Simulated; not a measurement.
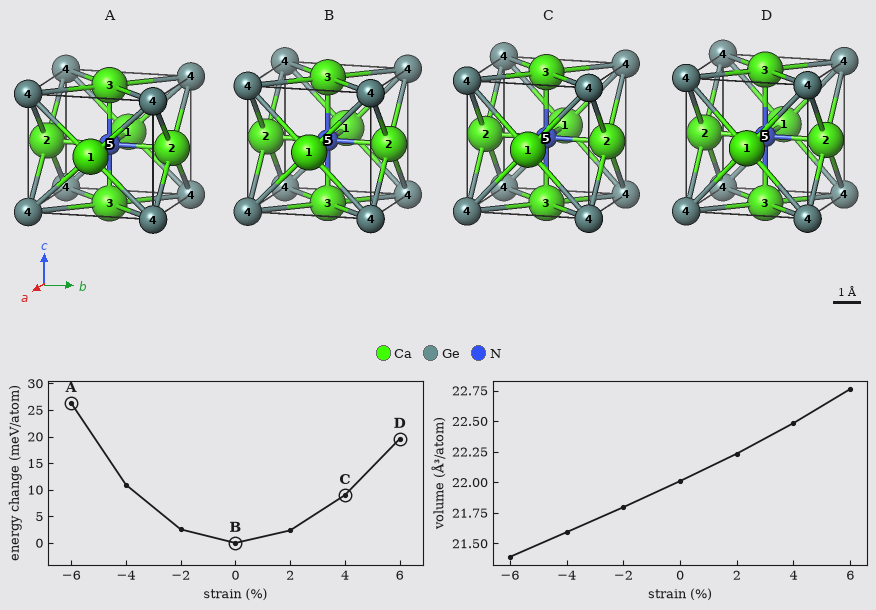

Members of a series of calculations on crystalline Ca3GeN (set up in Pm-3m), marked on the first curve. The picture is a ball-and-stick view of the cell of the calculation, seen slightly off an axis.

Theory: DFT r2SCAN, scalar-relativistic, plane waves, PAW. Settings: plane-wave cutoff 500 eV; k-point mesh 8 × 8 × 8; occupations gaussian; smearing width 0.1 eV; no spin polarisation.

**Describe the series.**

Uniaxial strain along c; a, b and atoms relaxed. A (strain −6.0 %): energy change 26.3 meV/atom, volume 21.39 Å³ per atom. B (strain 0.0 %): energy change 0.0 meV/atom, volume 22.01 Å³ per atom. C (strain 4.0 %): energy change 9.0 meV/atom, volume 22.48 Å³ per atom. D (strain 6.0 %): energy change 19.6 meV/atom, volume 22.76 Å³ per atom. The rest compares A with D. Cell: a = b 4.873 → 4.733 Å (−2.9 %), c 4.505 → 5.080 Å (+12.8 %). Volume +6.4 %. Among the bonded contacts that change: Ca–N 2.252 → 2.540 Å, Ca–Ge 3.318 → 3.472 Å, Ca–Ge 3.445 → 3.347 Å.

Wall times with 5 atoms in the input, where recorded: r2SCAN single point, 30 s; r2SCAN cell relaxation (6 runs), 3 to 4.2 min each. They ran on one thread of Arm Neoverse N1. Each time covers all that its run computed. The hosts were shared with other jobs. The program was a development build.
